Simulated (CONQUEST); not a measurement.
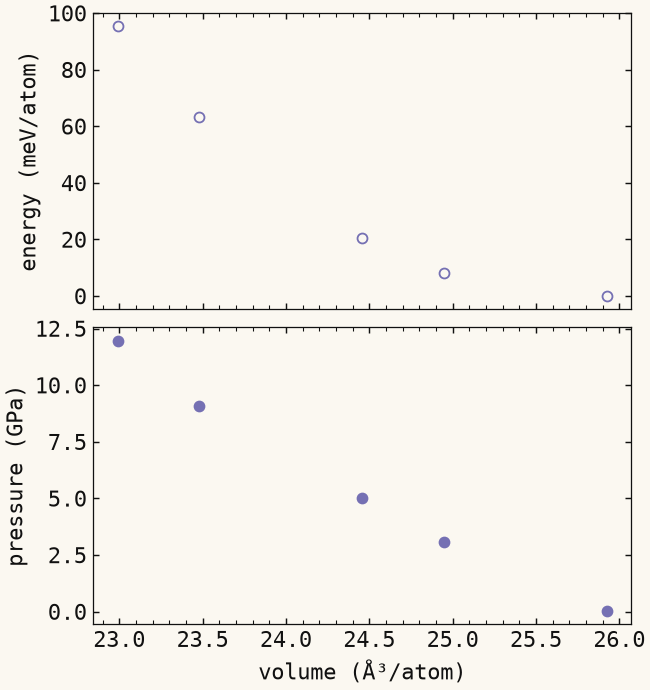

Plotted: energy and pressure against volume for Bi₂Pd, space group I4/mmm (No. 139).

Cell as given: a = 3.362 Å, b = 3.362 Å, c = 12.983 Å, α = 90.00°, β = 90.00°, γ = 90.00°; 6 atoms.

Calculation (CONQUEST 1.3): DFT in numerical atomic orbitals with pseudopotentials, no spin polarisation; energies at scaled volumes of the given cell, shape and fractions fixed, counted from the fit's minimum, third-order Birch-Murnaghan fit. Level: PBE.

k mesh 8×8×2; occupations Fermi–Dirac; smearing width 0.05 eV; potentials PseudoDojo NC PBE; program settings basis DZP, grid points 32,32,128.

The points at volume 23.97 Å³/atom and 25.44 Å³/atom are left out of the plot. What values does the calculation give there?

| volume (Å³/atom) | energy (meV/atom) | pressure (GPa) |
| --- | --- | --- |
| 23.97 | 38.91 | 7.07 |
| 25.44 | 1.80 | 1.25 |

Caveats: the fit and the printed pressures may not fully agree, or the minimum may lie near the end of the range; spin-orbit coupling left out, heavy elements; the atomic fractions, and in a volume scan the shape, are frozen while scaling, which makes layered, chain and framework solids too stiff.

Timing: the PBE equation of state behind this took 14 min (wall time) on one thread of Intel Xeon Platinum 8488C (Sapphire Rapids). The host was shared, so the time is rough.
